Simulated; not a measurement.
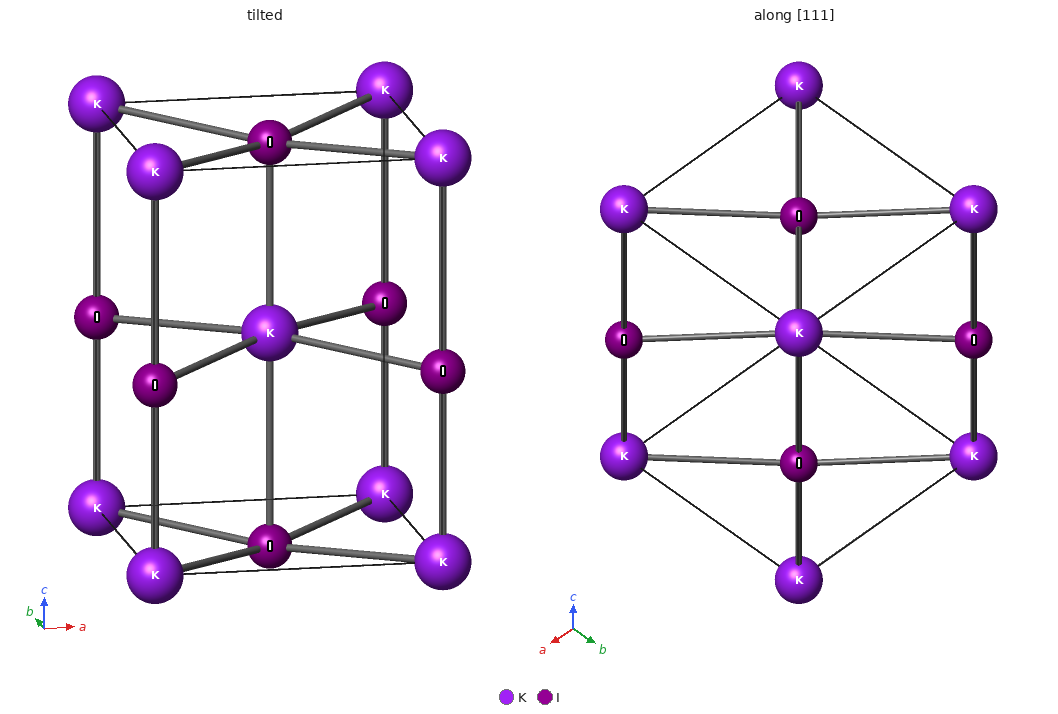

Figure: ball-and-stick view slightly off an axis and along [111]. Lines trace the edges of the conventional unit cell. Cell: a = 4.984 Å, b = 4.984 Å, c = 7.049 Å, α = 90.00°, β = 90.00°, γ = 90.00°.

- The material is KI.
- The structure has I4mm (No. 107) symmetry and a body-centred tetragonal lattice.
- The cell has 4 atoms, namely 2 K, 2 I.
- The coordination shell of K holds six I in a distorted octahedral arrangement at about 3.3 to 3.7 Å. Each I atom has six K in a distorted octahedral arrangement at about 3.3 to 3.7 Å around it.
- The bonds build a three-dimensional framework.

The starting point was a structure as deposited in the Crystallography Open Database. The cell was then strained or its atoms displaced on purpose. It was run through an electronic-structure code as a DFT input.

The PBE single point behind this (2 atoms in its input) took 4.2 s of wall time on one thread (processor not recorded). The program was a development build.
